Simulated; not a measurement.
```
CELL_PARAMETERS angstrom
5.70113 0.00000 0.00000
0.00000 5.70113 0.00000
0.00000 0.00000 5.70113
ATOMIC_POSITIONS crystal
Fe 0.50000 0.00000 0.00000
Fe 0.00000 0.50000 0.50000
Fe 0.00000 0.00000 0.50000
Fe 0.50000 0.50000 0.00000
Fe 0.00000 0.50000 0.00000
Fe 0.50000 0.00000 0.50000
Fe 0.25000 0.25000 0.75000
Fe 0.75000 0.75000 0.25000
Fe 0.25000 0.75000 0.25000
Fe 0.75000 0.25000 0.75000
Fe 0.75000 0.25000 0.25000
Fe 0.25000 0.75000 0.75000
Fe 0.25000 0.25000 0.25000
Fe 0.75000 0.75000 0.75000
Co 0.00000 0.00000 0.00000
Co 0.50000 0.50000 0.50000
```

Space group Im-3m; a cell that goes back to a database of computed crystals (as listed there, or changed since), not necessarily the ambient phase; spin-polarised.

The calculation used DFT r2SCAN, scalar-relativistic, plane waves, PAW.

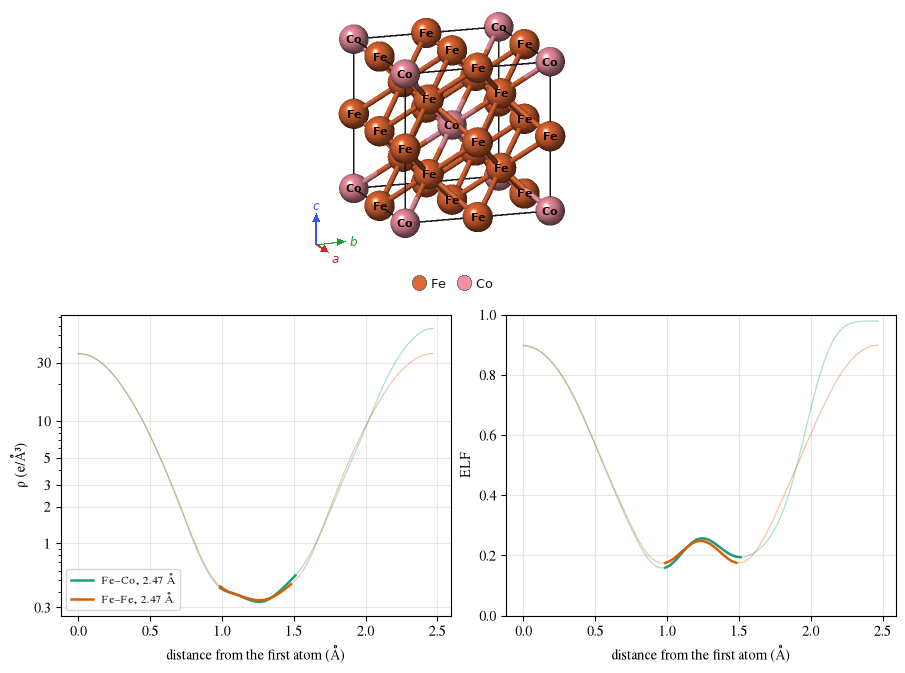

Fe7Co. Valence charge density (pseudo) and electron localisation function along straight lines between neighbouring atoms. Thin, pale parts lie inside the atomic spheres. The structure is drawn too.

Core electrons are frozen (PAW), and the valence fields are smoothed inside the atomic spheres.

**What can be read from the curves?**

Fe–Co (2.47 Å): ρ at the midpoint is about 0.33 e/Å³; the ELF is about 0.25 at the midpoint (no localised pair shows between them).
Fe–Fe (2.47 Å): the density is about 0.34 e/Å³ at the midpoint; the ELF is about 0.25 at the midpoint: no shared electron pair shows on this line.

Run time: the r2SCAN single point behind this (8 atoms in its input) took 41 s of wall time on 2 threads of Intel Xeon 6975P-C (Granite Rapids), with a peak memory of 1.1 GiB. Command: `dft run input.yaml --threads 2 --pin off --max-ram 5120MiB --backend cpu --events-out ev --progress --plain --runs-dir out`. The host was shared, and the program was a development build.
